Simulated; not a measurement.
System: hcp Ru, space group P6_3/mmc (No. 194), 2 atoms in the cell.

```cif
data_structure
_symmetry_space_group_name_H-M 'P6_3/mmc'
_symmetry_Int_Tables_number 194
_cell_length_a 2.7058
_cell_length_b 2.7058
_cell_length_c 4.2819
_cell_angle_alpha 90.000
_cell_angle_beta 90.000
_cell_angle_gamma 120.000
_cell_volume 27.15
loop_
_atom_site_label
_atom_site_type_symbol
_atom_site_symmetry_multiplicity
_atom_site_Wyckoff_symbol
_atom_site_fract_x
_atom_site_fract_y
_atom_site_fract_z
_atom_site_occupancy
Ru1 Ru 2 c 0.66667 0.33333 0.75000 1
```

Method: revPBE, built-in PAW, no spin polarisation, no spin-orbit coupling, 11×11×6 k mesh, 420 eV cutoff, Fermi-Dirac smearing of 0.05 eV.

What will the band structure look like? The path is Γ–M–K–Γ–A–L–H–A|L–M|K–H.

A metal: 4 bands cross the Fermi level along this path. Bands cross the Fermi level on Γ–M, K–Γ, Γ–A, A–L, L–H, L–M and K–H, and not on M–K and H–A. At H the nearest levels lie 1.12 eV below and 1.29 eV above the Fermi level.

The PAW data sets were made with another functional. The cell is at 8 GPa in this functional.

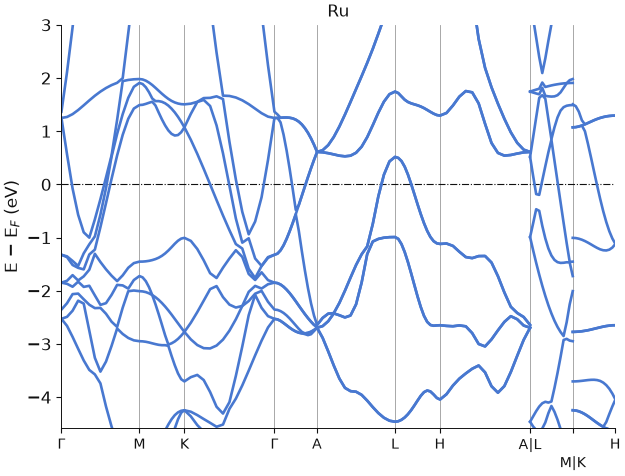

Band structure. Energies are counted from the Fermi level.

Cost: the revPBE band structure behind this (2 atoms in its input) needed 8.4 s on 2 threads of Intel Xeon at 2.5 GHz (Skylake/Cascade Lake), with a peak memory of 0.33 GiB. Command: `dft run input.yaml --threads 2 --pin off --max-ram 5632MiB --backend cpu --events-out ev --progress --plain --runs-dir out`. The host was shared, and the program was a development build.
